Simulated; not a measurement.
In₂O₃

Input

```
crystal:
  lattice:
    - [2.7539365881, 1.5303615543, 4.8534198897]
    - [-2.7539365881, 1.5303615543, 4.8534198897]
    - [0.0, -3.0607231086, 4.8534198897]
  atoms:
    - { symbol: In, position: [0.3570704058, 0.3570704058, 0.3570704058] }
    - { symbol: In, position: [0.1429295942, 0.1429295942, 0.1429295942] }
    - { symbol: In, position: [0.6429295942, 0.6429295942, 0.6429295942] }
    - { symbol: In, position: [0.8570704058, 0.8570704058, 0.8570704058] }
    - { symbol: O, position: [0.5465740405, 0.9534259595, 0.25] }
    - { symbol: O, position: [0.25, 0.5465740405, 0.9534259595] }
    - { symbol: O, position: [0.9534259595, 0.25, 0.5465740405] }
    - { symbol: O, position: [0.4534259595, 0.0465740405, 0.75] }
    - { symbol: O, position: [0.75, 0.4534259595, 0.0465740405] }
    - { symbol: O, position: [0.0465740405, 0.75, 0.4534259595] }
basis:
  ecutwfc: 500
kpoints:
  mp_grid: { grid: [6, 6, 6] }
hamiltonian:
  xc: r2scan
scf:
  occupations: { method: gaussian, width: 0.05 }
output:
  forces: true
  stress: true
  eigenvalues: true
  write_density: true
  write_potential: true
  elf: true
  volumetric_format: npy
```

Launched as:

```sh
dft run input.yaml --threads 2 --pin off --max-ram 5120MiB --backend cpu --events-out ev --progress --plain --runs-dir out
```

Below, planes, directions and counts refer to the conventional cell (a = 9.18 Å, b = 5.51 Å, c = 5.74 Å, α = 90.00°, β = 122.24°, γ = 90.00°).

Space group C2/c; changed on purpose from its base cell (strain -0.0375 x Voigt [0, 1, 0, 0, 0, 0], atoms carried along); not relaxed (largest force 0.4 eV/Å); computed pressure about 8 GPa in this cell.

Computed with an electronic-structure code, DFT r2SCAN, scalar-relativistic, plane waves, PAW.

Predict the valence pseudo-density and electron localisation function between the atoms.

Answer. In–O (2.08 Å): the density is about 0.61 e/Å³ at the midpoint; the ELF peaks at about 0.80 in the valence shell of O, 0.6 Å from its nucleus, and is about 0.15 at the midpoint (no localised pair shows between them).

Metal or insulator at this level of theory?

Answer. It is gapped, with a Kohn–Sham gap of 2.0 eV at the computed k-points (the band edges may lie off the mesh, which would make the gap smaller).

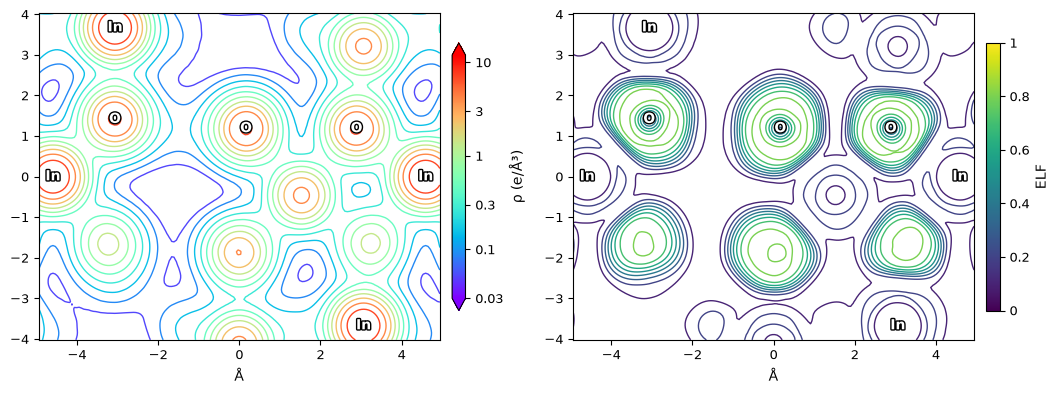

Computed valence pseudo-density and electron localisation function on the (011) plane of the conventional cell, in this order. Atoms just off the plane (In, 0.5 Å away and O, 0.4 Å away) can leave unmarked features too.

Core electrons are frozen (PAW), and the valence fields are smoothed inside the atomic spheres.

Run time: the r2SCAN single point behind this (10 atoms in its input) took 25 s (wall time) on 2 threads of Intel Xeon Platinum 8488C (Sapphire Rapids), with a peak memory of 1.1 GiB. The host was shared, and the program was a development build.
